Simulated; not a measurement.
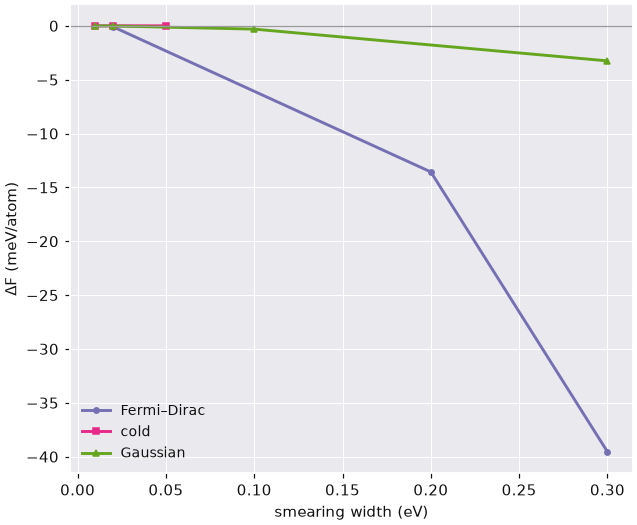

Free energy against smearing width for several smearing schemes.
The run: TiO (P-62m, 6 atoms in the cell), by DFT PBEsol, scalar-relativistic, plane waves, PAW; cutoff 420 eV, 12×12×12 k-mesh.
ΔF is counted from the tetrahedron result.

How far does each scheme shift the free energy at its largest width?

Fermi–Dirac smearing: −40 meV/atom at 0.3 eV. Cold smearing: within 1 meV/atom of zero at 0.05 eV. Gaussian smearing: −3.3 meV/atom at 0.3 eV. Fermi–Dirac and Gaussian smearing lower the free energy by a term of second order in the width, Fermi–Dirac the more as its tails are broader at the same width; Methfessel–Paxton and cold smearing are built to cancel that term.

Run times: 11 timed runs behind this (PBEsol single point) needed 32 to 59 s of wall time each (median 41 s), on one thread of Arm Neoverse V2 or Intel Xeon at 2.5 GHz (Skylake/Cascade Lake). Shared hosts; development build.
